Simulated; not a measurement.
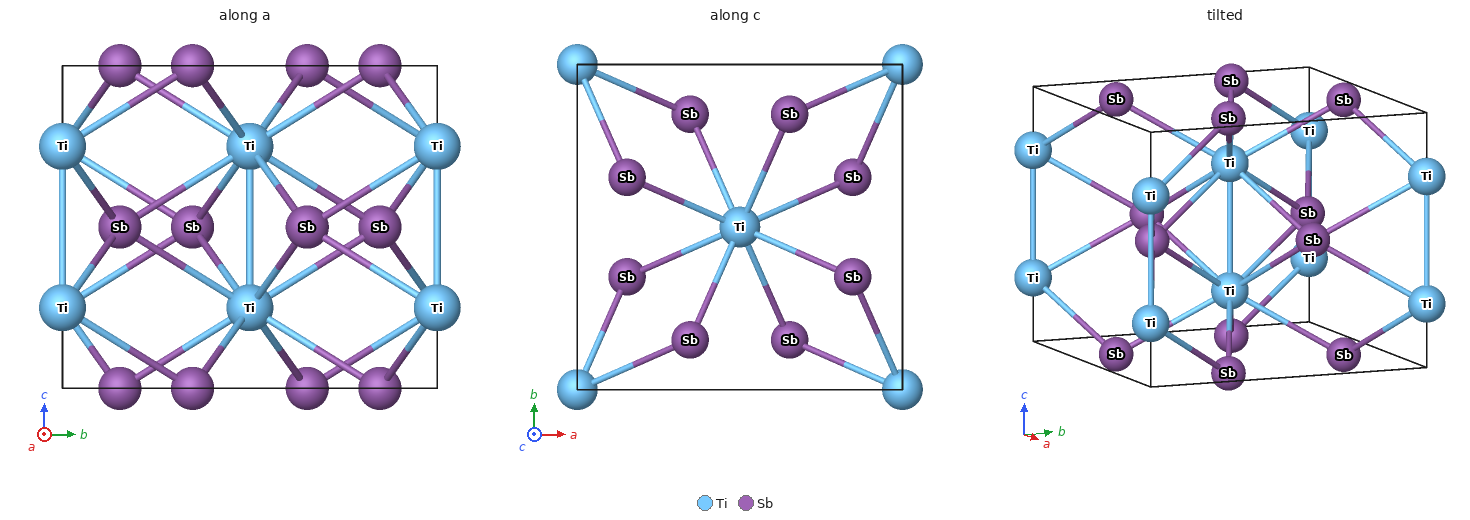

Crystal structure, ball-and-stick style, seen along the a axis, along the c axis and slightly off an axis. The lines enclose the conventional unit cell; boundary atoms appear with their images.

Treated as bonds: Sb–Sb up to 3.22 Å, Sb–Ti up to 3.65 Å, Ti–Ti up to 2.94 Å (cut-off distances).

What is the chemical formula?

Answer. TiSb$_{2}$. The cell holds 4 Ti, 8 Sb, counting shared atoms by their share.

What are the crystal system and the lattice centring?

Answer. Body-centred tetragonal.

What is the space group?

Answer. I4/mcm (No. 140), with Ti on 4a and Sb on 8h.

Does the bonding give isolated units, chains, sheets or a framework?

Answer. The bonds build a three-dimensional framework.

Starting structure: a measured structure from the Crystallography Open Database. Earlier steps of the study, as a rule a relaxation of our own, may have changed the cell and positions, so they can lie some per cent off the listed ones. It was run through an electronic-structure code as a DFT input.

Cost: a run of the PBEsol single point behind this (12 atoms in its input) took 66 s of wall time on one thread of Intel Xeon Platinum 8259CL (Skylake/Cascade Lake), with a peak memory of 1 GiB. The host was shared, so the time is rough. The program was a development build.
